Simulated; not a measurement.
**Geometry relaxation, with input and output: Ti**

- system: Ti (2 atoms in the cell)
- method: DFT r2SCAN, scalar-relativistic, plane waves, PAW, no spin polarisation

The structure derives from an entry of the Crystallography Open Database. It belongs to a series of runs on one base structure; here: shear of c along a, cell held, atoms relaxed: +1.0 %. Figures and captions count atoms from 1; the log counts them from 0 in places.

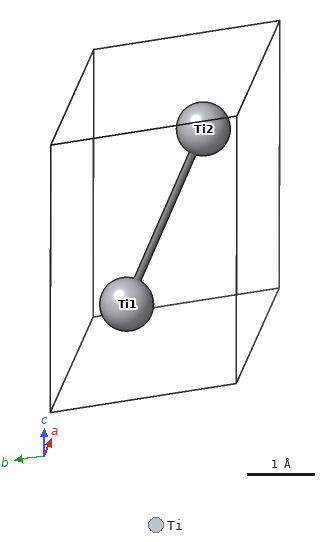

Figure 1. The structure as given in the input (ball-and-stick view of the cell of the calculation, seen at an oblique angle; atoms are numbered from 1 in the order of the input). An atom can appear more than once, as a periodic image. Near neighbours in the periodic cell (some may lie outside the picture): Ti has 12 Ti at 2.86 to 2.94 Å.

### Results in brief

```tsv
quantity	value
outcome	converged
space group (tolerance 0.01 Å)	C2/c (15)
electrons treated	24
free energy	−5008.7436 eV
Fermi energy	13.482 eV
gap on the k-point mesh	none (metallic)
pressure	0.01 GPa
final volume	34.61 Å³
largest force (length of the vector) at the end	under 0.001 eV/Å
final cell	a = 2.936 Å, b = 2.936 Å, c = 4.636 Å, α = 90.29°, β = 89.43°, γ = 120.00°
hardware	1 thread of Intel Xeon @ 2.50GHz (Skylake/Cascade Lake), 189 GiB of memory available, shared host
wall time	8.5 min
peak memory	1.8 GiB
```

### Notes

Warnings of the run: the SCF threshold is looser than advised for the printed stress.

### The input
```yaml
crystal:
  lattice:
    - [2.9357969427, 0.0, 0.0]
    - [-1.4678984714, 2.5424747328, 0.0]
    - [0.0463619291, 0.0, 4.6361929056]
  atoms:
    - { symbol: Ti, position: [0.3333333333, 0.6666666667, 0.25] }
    - { symbol: Ti, position: [0.6666666667, 0.3333333333, 0.75] }
basis:
  ecutwfc: 500
kpoints:
  mp_grid: { grid: [24, 24, 12] }
hamiltonian:
  xc: r2scan
scf:
  occupations: { method: gaussian, width: 0.1 }
output:
  forces: true
  stress: true
  eigenvalues: true
  write_density: true
  write_potential: true
  elf: true
  volumetric_format: npy
relax:
  adjacent_minimum: "off"
  f_tol: 0.008
  max_steps: 40
```

Run as:
```bash
dft run input.yaml --threads 1 --pin off --max-ram 2560MiB --backend cpu --events-out ev --progress --plain --runs-dir out
```

### What the program printed
```
Warning: output.stress: scf.convergence.dr2_threshold = 6.4e-8 eV (the default of a walk held to its f_tol) is looser than the 2e-10 eV advised for a printed stress (1e-10 eV for each atom of the cell: 2). What an SCF threshold leaves in a stress goes as its square root, and in the free energy as the threshold itself, and one threshold admits the most on a small cell: of the crystals measured, under no hybrid functional and no lock of the moments, on runs that ended without the residual-converged pass, on stresses that held no estimate of that error, the worst erred by over 100 MPa in a component at 1e-7 eV an atom and by under 5 at 1e-10. Every solve of this run answers to scf.convergence.dr2_threshold, and the tensor of one is reported: a single SCF on the reported geometry and on this run's grids (its basis.xc_grid and basis.ecutrho_ratio typed), with scf.convergence.dr2_threshold at 2e-10 eV or tighter, prints it and tightens no other solve. Else set scf.convergence.dr2_threshold to 2e-10 eV or tighter. The threshold is an SCF's pass mark: one that does not reach it within its budget of iterations ends unconverged, or closes short of it on a stop that the run arms, and scf.convergence.dr2_threshold's page says what that costs each kind of run
Engine: dft, x86_64-unknown-linux-gnu
Pseudopotentials: kind: paw
Pseudopotential: Ti, paw, valence charge 12, recommended cutoff 500 eV (meta_gga), Ti.paw
Functional definition: r2SCAN
  parameter k0 = 0.174
  parameter k1 = 0.065
  parameter a1 = 4.9479
  exchange = r2scan_x(k0 = k0, k1 = k1, a1 = a1)
  correlation = r2scan_c
Crystal: 2 atoms, lattice volume = 34.605 Å³
Basis set: ecut = 500 eV, 881 PW (Γ), exchange–correlation on 96×96×144 points (64 copies of the dense FFT grid, shifted against one another)
Bands: 16, of which v1, the nominal top of the filled ones, is band 12 counted from 1 (11 counted from 0)
Symmetry: 4 space group operations
Space group: C2/c (ITA 15), of the structure as read, at distance tolerance 3.3e-5 Å
k-points: 1814 of 6912
Non-local potential: Ti, projectors of the file, l = 0: 3, l = 1: 2, l = 2: 3, l = 3: 1
PAW form: soft (Blöchl's): semilocal exchange-correlation on the pseudo side does not see the compensation charge
PAW frozen core: Ti, regenerated for the run's functional (the file was generated under x = pbe(κ = 0.804, μ = 0.2195149727645171), c = pbe(β = 0.06672455060314922))
PAW one-centre angular grid: Ti, 590 points (default); XC on 160 Gauss nodes
Initial density: superposition of atomic densities (neutral atoms: chi_scale 0, normalization atom), corrected by the library's trained network
Initial wavefunctions: pseudopotential atomic-orbital guess
Functional: x = r2scan, c = r2scan; τ floored in thin density (d = 2e-4 eV/Å³)
SCF iter   1: F=—  HF=-5008.698885 eV  |F-HF|=—  |Δ(HF+E_count)|=         —  Δρ=1.67e-2  dr2=8.59e-2  dr2_τ=1.58e-2  ethr=1.77e-3  ⟨swp⟩=3.4  Hψ=122244  notcnv=0
preconditioner: auto → none  [metal: Δε(μ)=0.003 eV  Ē_g=3.160 eV  σ=0.100 eV  W_gap=0.02  n_scr=8 (ndim 8)  ℏωp=17.9 eV  f_vac=0.000  D(μ)=1.61/eV (n_scr^D=22)  sad-step TF]
SCF iter   2: F=—  HF=-5008.742696 eV  |F-HF|=—  |Δ(HF+E_count)|=   4.38e-2  Δρ=5.96e-3  dr2=1.05e-2  dr2_τ=8.09e-4  ethr=3.58e-4  ⟨swp⟩=2.8  Hψ=68757  notcnv=0  defer=48
SCF iter   3: F=—  HF=-5008.743000 eV  |F-HF|=—  |Δ(HF+E_count)|=   3.04e-4  Δρ=1.61e-3  dr2=3.67e-4  dr2_τ=1.02e-4  ethr=4.38e-5  ⟨swp⟩=3.0  Hψ=55936  notcnv=0  defer=48
SCF iter   4: F=—  HF=-5008.743584 eV  |F-HF|=—  |Δ(HF+E_count)|=   5.84e-4  Δρ=3.56e-4  dr2=1.66e-5  dr2_τ=2.18e-6  ethr=1.53e-6  ⟨swp⟩=2.0  Hψ=46244  notcnv=0  defer=48
iter 5 did not close the SCF: its close was put off for the readings that it lacked (scf_convergence_deferred on its scf_iter line)
SCF iter   5: F=-5008.743615 eV  HF=-5008.743615 eV  |F-HF|=1.67e-8  |Δ(HF+E_count)|=   3.12e-5  Δρ=2.25e-5  dr2=9.41e-8  dr2_τ=9.79e-9  ethr=6.94e-8  ⟨swp⟩=2.0  Hψ=47196  notcnv=0  defer=48
SCF iter   6: F=-5008.743615 eV  HF=-5008.743615 eV  |F-HF|=1.26e-10  |Δ(HF+E_count)|=   3.49e-8  Δρ=4.53e-6  dr2=3.85e-9  dr2_τ=3.09e-10  ethr=3.92e-10  ⟨swp⟩=5.2  Hψ=158302  notcnv=0
the search or the solves at the SCF's close seem to have found levels that the self-consistency loop had missed (the run counts 2). By its estimate they hold under 1e-12 electrons; where the run keeps them, the occupations were computed again with them
SCF 1 converged in 6 iterations: F = -5008.743615 eV  dr2 = 3.85e-9
  greatest PAW one-centre occupation: 1.000 electrons in one spin orbital (limit 2), on the Ti atom at site 1 (counted from 0), in its partial waves of l = 1
relax step   1: F+E_penalty+E_count = -5008.74361534 eV  Δ(F+E_penalty+E_count) = +0.000e0 eV  max|allowed force component| = 1.313e-4 eV/Å  Δτ_max = 0.0000 Å  (6 SCF iters, dr2 threshold 1.60e-6 eV, accepted)
Initial density: handed on by an earlier stage of this run
Initial wavefunctions: those handed on with the density
iter 1 solved again at ethr=1.60e-11 eV; its pass at ethr=3.10e-3 eV (dr2=3.85e-9 eV) is discarded
SCF iter   1: F=—  HF=-5008.743615 eV  |F-HF|=—  |Δ(HF+E_count)|=         —  Δρ=4.53e-6  dr2=3.85e-9  dr2_τ=3.09e-10  ethr=1.60e-11  ⟨swp⟩=1.0  Hψ=101702  notcnv=0
preconditioner: auto → none  [metal: Δε(μ)=0.002 eV  Ē_g=3.071 eV  σ=0.100 eV  W_gap=0.01  n_scr=8 (ndim 8)  ℏωp=17.9 eV  f_vac=0.000  D(μ)=1.64/eV (n_scr^D=22)]
SCF iter   2: F=-5008.743615 eV  HF=-5008.743615 eV  |F-HF|=4.12e-10  |Δ(HF+E_count)|=  7.14e-10  Δρ=1.40e-6  dr2=3.41e-10  dr2_τ=9.22e-11  ethr=1.60e-11  ⟨swp⟩=5.8  Hψ=126665  notcnv=0
SCF 2 converged in 2 iterations: F = -5008.743615 eV  dr2 = 3.41e-10
relax step   2: F+E_penalty+E_count = -5008.74361534 eV  Δ(F+E_penalty+E_count) = -1.251e-9 eV  max|allowed force component| = 1.309e-4 eV/Å  Δτ_max = 0.0000 Å  (2 SCF iters, accepted)
iter 1 solved again at ethr=1.42e-12 eV; its pass at ethr=3.10e-3 eV (dr2=3.42e-10 eV) is discarded
SCF iter   1: F=—  HF=-5008.743615 eV  |F-HF|=—  |Δ(HF+E_count)|=         —  Δρ=1.40e-6  dr2=3.41e-10  dr2_τ=9.22e-11  ethr=1.42e-12  ⟨swp⟩=1.0  Hψ=170007  notcnv=0
SCF iter   2: F=-5008.743615 eV  HF=-5008.743615 eV  |F-HF|=1.24e-10  |Δ(HF+E_count)|=  3.60e-10  Δρ=7.38e-7  dr2=7.88e-11  dr2_τ=1.83e-11  ethr=1.42e-12  ⟨swp⟩=5.0  Hψ=109628  notcnv=0
SCF 3 converged in 2 iterations: F = -5008.743615 eV  dr2 = 7.88e-11
```

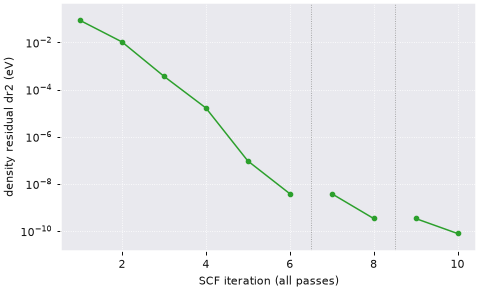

Figure 2. Convergence of the self-consistent field: density residual dr2 against the SCF iteration. Dotted lines part the SCF passes that the log prints in full.

```
SCF converged after 2 iterations
Free energy (F): -5008.743615 eV
Harris-Foulkes:  -5008.743615 eV  (|F-HF|=1.24e-10)
Internal energy: -5008.735405 eV  (E = F + TS)
E sigma→0 (E₀):  -5008.739510 eV
Entropy (-TS):   -0.008210 eV (-4.105 meV/atom)
Fermi energy:    13.482083 eV
--- Per-component energies (eV) ---
  E_band       = -340.006263
  E_kinetic    = 544.857803
  E_local      = -1614.828154  (includes V_loc(G=0)·N_el)
  E_nonlocal   = 14.477606
  E_hartree    = 661.370418
  E_xc         = -185.721348
  E_vxc        = -265.444855  (∫ρ·V_xc dr)
  E_paw        = -2113.349209  (= ΣΔE_a)
  E_vpaw       = -360.056216  (= ΣTr[D̂ρ^β])
  E_aug_tail   = 0.000180  (compensation charges beyond the density's cutoff)
  E_vtau       = 18.246343  (kinetic-family band-sum trace: ∫τ·v_τ [+ j·A + Jᵃ·Aᵃ] dr)
  E_ewald      = -2315.035787
  E_core_change = -0.506914  (= ΣΔE_core)
  E_smearing   = -0.008210  (= −TS)
  E_closure    = 0.000000  (closes the sum)
  Σ components = -5008.743615   (vs F -5008.743615, Δ=0.00e0)
--- Forces (eV/Å), atoms counted from 1 ---
  atom   1  Ti    -0.00000000     0.00013083    -0.00000000
  atom   2  Ti     0.00000000    -0.00013083     0.00000000
  max |Σ_I F_I| component: 0.00e0 eV/Å
--- Stress (GPa, compression-positive) ---
       -0.010068       0.000000      -0.519569
        0.000000      -0.015994      -0.000000
       -0.519568      -0.000000       0.045376
  P = ⅓ Tr σ = 0.0064 GPa (0.064 kbar)
--- Band table (eV; the first three rows and the last of 1814) ---
  k-point 0: bands = ["-45.7792", "-45.6325", "-21.3336", "-20.6618", "-20.6617", "-20.5855", "-20.5567", "-20.5561", "6.8222", "10.6033", "14.0811", "14.3341", "14.3344", "14.4620", "14.8714", "14.8717"]
  k-point 1: bands = ["-45.7768", "-45.6350", "-21.3214", "-20.6601", "-20.6600", "-20.5987", "-20.5585", "-20.5581", "6.8844", "10.5697", "13.9811", "14.3019", "14.3037", "14.4280", "14.8368", "14.8370"]
  k-point 2: bands = ["-45.7695", "-45.6424", "-21.2854", "-20.6549", "-20.6548", "-20.6374", "-20.5638", "-20.5636", "7.0685", "10.4521", "13.7457", "14.2321", "14.2400", "14.3293", "14.7427", "14.7428"]
  k-point 1813: bands = ["-45.6548", "-45.6067", "-21.0571", "-21.0532", "-20.9484", "-20.8682", "-20.7443", "-20.7388", "10.9286", "11.7419", "12.0861", "12.1639", "13.7136", "14.1737", "14.7428", "16.1390"]
--- Relaxed structure (2 steps of the walk, 2 accepted, 0 SCFs on fresh bases) ---
  F+E_penalty+E_count = -5008.74361534 eV   max|allowed force component| = 1.309e-4 eV/Å
  atoms:
    - { symbol: Ti, position: [0.3333333333499999, 0.6666666666999999, 0.25] }
    - { symbol: Ti, position: [0.6666666666499999, 0.3333333333, 0.75] }
```

### Trajectory as extended XYZ (Å, eV, eV/Å), 2 frames, from step=1 to step=2
```
2
Lattice="2.9358 0.0000 0.0000 -1.4679 2.5425 0.0000 0.0464 0.0000 4.6362" Properties=species:S:1:pos:R:3:forces:R:3 step=1 energy=-5008.74362
Ti    0.0116    1.6950    1.1590    0.0000   0.0001   0.0000
Ti    1.5027    0.8475    3.4771    0.0000  -0.0001   0.0000
2
Lattice="2.9358 0.0000 0.0000 -1.4679 2.5425 0.0000 0.0464 0.0000 4.6362" Properties=species:S:1:pos:R:3:forces:R:3 step=2 energy=-5008.74362
Ti    0.0116    1.6950    1.1590    0.0000   0.0001   0.0000
Ti    1.5027    0.8475    3.4771    0.0000  -0.0001   0.0000
```

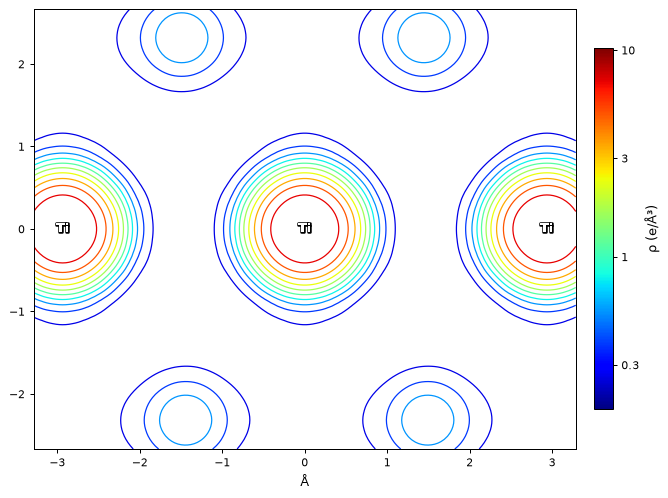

Figure 3. Valence electron density on the (010) plane of the conventional cell. The section cuts through Ti sites. Ti–Ti (2.94 Å): the density is about 0.19 e/Å³ at the midpoint. Away from the nuclei the density in this plane falls to 0.18 e/Å³ at its lowest. The fields are those of the smooth PAW valence density.

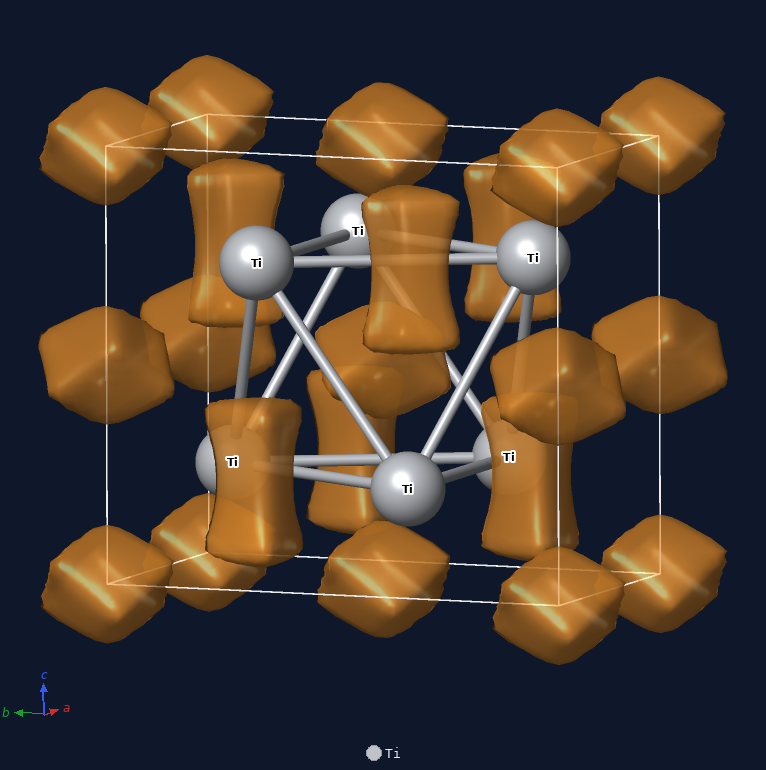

Figure 4. Isosurface of the ELF at 0.55 (orange), seen at an oblique angle. Core shells and regions of very low density are left out. Sticks mark near contacts. The outline is the cell set on symmetry axes. Profiles from the grid: Ti–Ti (2.86 Å): the ELF is about 0.20 at the midpoint (no localised pair between them). Ti–Ti (2.94 Å): the ELF is about 0.25 at the midpoint; no shared electron pair.
